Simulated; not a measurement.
# SiO$_{2}$: what the fields show

The calculation's input:

```
crystal:
  lattice:
    - [-6.479032, 6.479032, 2.567979]
    - [6.479032, -6.479032, 2.567979]
    - [6.479032, 6.479032, -2.567979]
  atoms:
    - { symbol: Si, position: [0.928721, 0.928721, 0.39962] }
    - { symbol: Si, position: [0.470899, 0.071279, 0.0] }
    - { symbol: Si, position: [0.5, 0.65439, 0.15439] }
    - { symbol: Si, position: [0.529101, 0.529101, 0.60038] }
    - { symbol: Si, position: [0.34561, 0.5, 0.84561] }
    - { symbol: Si, position: [0.65439, 0.5, 0.15439] }
    - { symbol: Si, position: [0.5, 0.34561, 0.84561] }
    - { symbol: Si, position: [0.071279, 0.470899, 0.0] }
    - { symbol: O, position: [0.25338, 0.25338, 0.841128] }
    - { symbol: O, position: [0.087972, 0.385696, 0.852641] }
    - { symbol: O, position: [0.252359, 0.252359, 0.46782] }
    - { symbol: O, position: [0.412252, 0.412252, 0.158872] }
    - { symbol: O, position: [0.215461, 0.747641, 0.0] }
    - { symbol: O, position: [0.235331, 0.533055, 0.147359] }
    - { symbol: O, position: [0.533055, 0.235331, 0.147359] }
    - { symbol: O, position: [0.784539, 0.784539, 0.53218] }
    - { symbol: O, position: [0.466945, 0.614304, 0.702276] }
    - { symbol: O, position: [0.912028, 0.764669, 0.297724] }
    - { symbol: O, position: [0.587748, 0.74662, 0.0] }
    - { symbol: O, position: [0.74662, 0.587748, 0.0] }
    - { symbol: O, position: [0.747641, 0.215461, 0.0] }
    - { symbol: O, position: [0.764669, 0.912028, 0.297724] }
    - { symbol: O, position: [0.614304, 0.466945, 0.702276] }
    - { symbol: O, position: [0.385696, 0.087972, 0.852641] }
kpoints:
  mp_grid: { grid: [4, 4, 4] }
scf:
  occupations: { method: fermi_dirac, width: 0.02 }
hamiltonian:
  xc: r2scan
  pseudopotentials: { kind: paw, frozen_core: stored }
output:
  forces: true
  stress: true
  populations: true
  efg: { quadrupole_moments_barn: { O: -0.02558 } }
  write_density: true
  write_potential: true
  elf: true
  volumetric_format: npy
```

Run with:

```sh
dft run input.yaml --threads 1 --pin off --max-ram 3072MiB --backend cpu --events-out ev --progress --plain --runs-dir out
```

Below, planes, directions and counts refer to the conventional cell (a = 12.96 Å, b = 12.96 Å, c = 5.14 Å, α = 90.00°, β = 90.00°, γ = 90.00°).

Space group I-42m; a cell that goes back to a database of computed crystals (as listed there, or changed since), not necessarily the ambient phase; not relaxed (largest force 0.6 eV/Å); computed pressure about −4 GPa in this cell.

Theory: DFT, r2SCAN, plane-wave PAW, default files, scalar-relativistic, frozen cores.

Core electrons are frozen (PAW), and the valence fields are smoothed inside the atomic spheres.

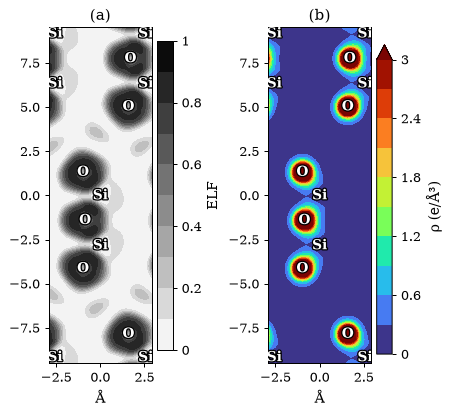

Figure 1. (a) ELF; (b) valence charge density (pseudo) on the (110) plane of the conventional cell.

Q: Describe what can be read from this map.

A:
- The plane passes through Si and O nuclei.
- Si–O (1.64 Å): ρ is about 1.2 e/Å³ halfway; the ELF peaks at about 0.85 between the atoms; a polar covalent bond.
- Si–O (1.66 Å): the density is about 1.2 e/Å³ at the midpoint; the ELF peaks at about 0.85 between the atoms, as expected for a polar covalent bond.
- Between the atoms the lowest density in this plane is 0.006 e/Å³.
- The ELF also peaks beside O, away from the bonds: lone-pair regions.

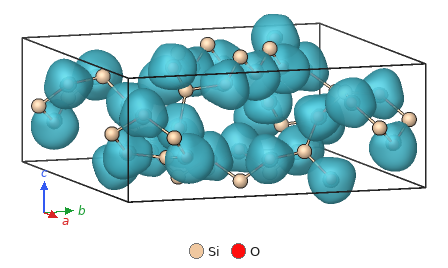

Figure 2. Isosurface of the ELF at 0.65 (cyan), seen slightly off an axis. Core shells and regions of very low density are left out. Sticks mark near contacts.

Q: Where are the electrons localised?

A: The ELF exceeds this value in 32 regions on O in which the atom's valence shell and bonds are merged, counted in one cell of 48 atoms. Any copies at cell faces, edges or corners count once.


Si–O (1.61 Å): the ELF peaks at about 0.85 between the atoms; a shared but strongly polarised pair. Si–O (1.65 Å): the ELF peaks at about 0.85 between the atoms (a shared but strongly polarised pair).

Q: Does the calculation give a band gap?

A: It is gapped, with a Kohn–Sham gap of 6.5 eV on the k-point mesh (the band edges may lie off the mesh, which would make the gap smaller).

The run behind this (24 atoms in its input) took 69 s of wall time on one thread of AMD EPYC 9R14 (Zen 4), with a peak memory of 2.3 GiB. The host was shared with other jobs. The program was a development build.
